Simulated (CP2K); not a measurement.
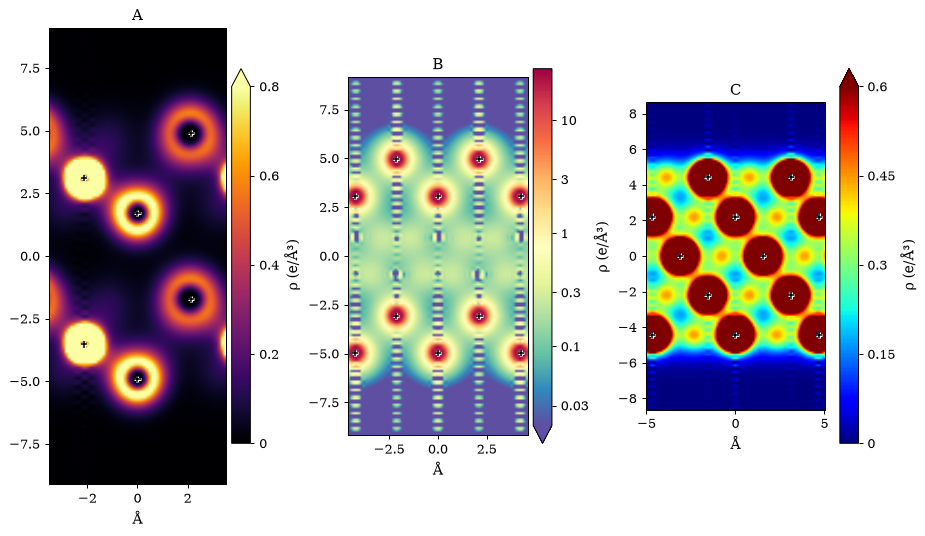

The valence charge density (pseudo) of 3 systems, each on a plane through atoms (crosses mark nuclei in the plane).

These are results of CP2K 2026.2, Kohn-Sham DFT of a periodic cell, PBE, GTH-PBE with UZH-TZVP basis, not measurements.

System 1: Ir (slab), the (110) plane of the calculation cell, a cut from vacuum to vacuum. 

```xyz
5
Lattice="2.7149 0.0000 0.0000 -1.3574 2.3511 0.0000 0.0000 0.0000 23.8667" Properties=species:S:1:pos:R:3 pbc="T T T"
Ir    1.3574    0.7837    7.5001
Ir    0.0000    1.5674    9.7166
Ir    0.0000    0.0000   11.9334
Ir    1.3574    0.7837   14.1501
Ir    0.0000    1.5674   16.3666
```

System 2: TiTeSe (slab), the (110) plane of the calculation cell, a cut from vacuum to vacuum. Not relaxed (largest force component 0.3 eV/Å).

```
CELL_PARAMETERS angstrom
3.68513 0.00000 0.00000
-1.84256 3.19141 0.00000
0.00000 0.00000 24.83303
ATOMIC_POSITIONS crystal
Se 0.33333 0.66667 0.30202
Ti 0.00000 0.00000 0.35788
Te 0.66667 0.33333 0.43081
Se 0.33333 0.66667 0.56919
Ti 0.00000 0.00000 0.62506
Te 0.66667 0.33333 0.69798
```

System 3: Ga (slab), the (110) plane of the calculation cell, a cut from vacuum to vacuum. Not relaxed (largest force component 1.0 eV/Å).

```
Ga
1.0
     2.76600    0.00000    0.00000
     0.11745    3.32993    0.00000
     0.00000    0.00000   24.96961
Ga
6
Direct
  0.50000 0.25000 0.30037
  0.00000 0.75000 0.37712
  0.00000 0.25000 0.46162
  0.50000 0.75000 0.53838
  0.50000 0.25000 0.62288
  0.00000 0.75000 0.69963
```

**Match each panel to its system.**

Panel A is system 2, TiTeSe: the plane holds Se, Ti and Te. Ti–Se (2.54 Å): ρ at the midpoint is about 0.42 e/Å³. Panel B is system 3, Ga: the plane holds Ga. Ga–Ga (2.86 Å): ρ is about 0.19 e/Å³ halfway. Panel C is system 1, Ir: the plane holds Ir. Ir–Ir (2.71 Å): ρ is about 0.45 e/Å³ halfway.

Timing: 3 timed runs behind this needed 40 s to 2.7 min of wall time each, on 2 MPI ranks of Arm Neoverse V1 or Arm Neoverse V2. Launch command of the longest: `OMP_NUM_THREADS=1 mpirun -n 2 cp2k.psmp -i ir_workfunction.inp -o ir_workfunction.out`. The hosts were shared, so the times are rough.
